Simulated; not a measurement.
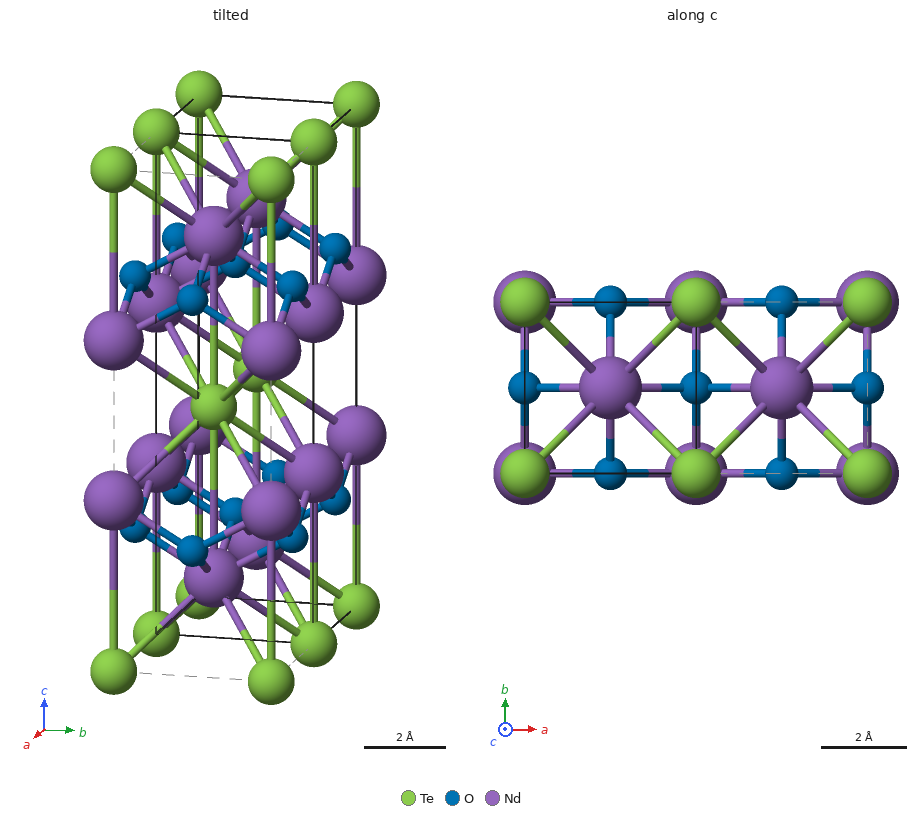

Ball-and-stick drawing of the structure, looking slightly off an axis and along the c axis. The picture spans 2×1×1 cells, one conventional unit cell being drawn with solid lines. Cell: a = 4.031 Å, b = 4.031 Å, c = 12.771 Å, α = 90.00°, β = 90.00°, γ = 90.00°.

Describe the arrangement of the atoms.

Its composition is Nd$_{2}$TeO$_{2}$. The atoms follow space group I4/mmm (No. 139); the Bravais lattice is body-centred tetragonal. Prototype: ThCr₂Si₂ type. The cell has 10 atoms, namely 4 Nd, 2 Te, 4 O.

Starting structure: a structure as deposited in the Crystallography Open Database. Earlier steps of the study, as a rule a relaxation of our own, may have changed the cell and positions, so they can lie some per cent off the listed ones. The program was used for an electronic-structure calculation on it.

Run time: the run behind this (5 atoms in its input) took 3.1 min on 2 threads of Arm Neoverse V1, with a peak memory of 0.91 GiB. The host was shared, so the time is rough. The program was a development build.
